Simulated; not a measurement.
System: InSe, space group R3m (No. 160), 4 atoms in the primitive cell.

```xyz
4
Lattice="2.0000 1.1547 8.4400 -2.0000 1.1547 8.4400 0.0000 -2.3094 8.4400" Properties=species:S:1:pos:R:3 pbc="T T T"
In    0.0000    0.0000   22.4994
In    0.0000    0.0000    0.0000
Se    0.0000    0.0000    4.3525
Se    0.0000    0.0000    9.7102
```

PBE, SPMS NC, no spin polarisation, no spin-orbit coupling, 8×8×8 k mesh, 816 eV cutoff, Fermi-Dirac smearing of 0.05 eV.

What does the calculation give for the electronic structure? The path is Γ–L–B1|B–Z–Γ–X|Q–F–P1–Z|L–P.

The bands leave a gap. The gap along this path is 0.43 eV and direct: both edges lie at Z. The top valence level at Z is a single band, not degenerate (spin aside). The top valence band spans 1.8 eV and the lowest conduction band 2.0 eV. The direct gaps are 2.90 eV at Γ, 2.68 eV at F and 2.87 eV at L.

Spin-orbit coupling is left out, which matters for In and Se. LDA, GGA and most meta-GGA functionals understate gaps. In reduced coordinates of the cell that was run, L is (0.5, 0, 0), B1 is (0.5, 0.179, −0.179), B is (0.821, 0.5, 0.179), Z is (0.5, 0.5, 0.5), X is (0.34, 0, −0.34), Q is (0.66, 0.34, 0), F is (0.5, 0.5, 0), P1 is (0.66, 0.66, 0.179) and P is (0.821, 0.34, 0.34).

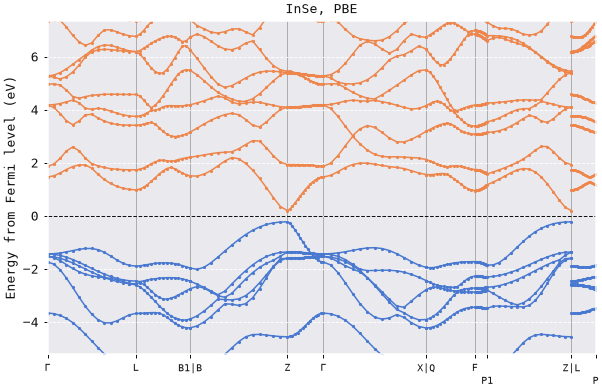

Band structure. Energies are counted from the Fermi level.

The PBE band structure behind this (4 atoms in its input) took 53 s of wall time on 2 threads of Arm Neoverse V2, with a peak memory of 0.97 GiB. Command: `dft run input.yaml --threads 2 --pin off --max-ram 5120MiB --backend cpu --events-out ev --progress --plain --runs-dir out`. The host was shared, and the program was a development build.
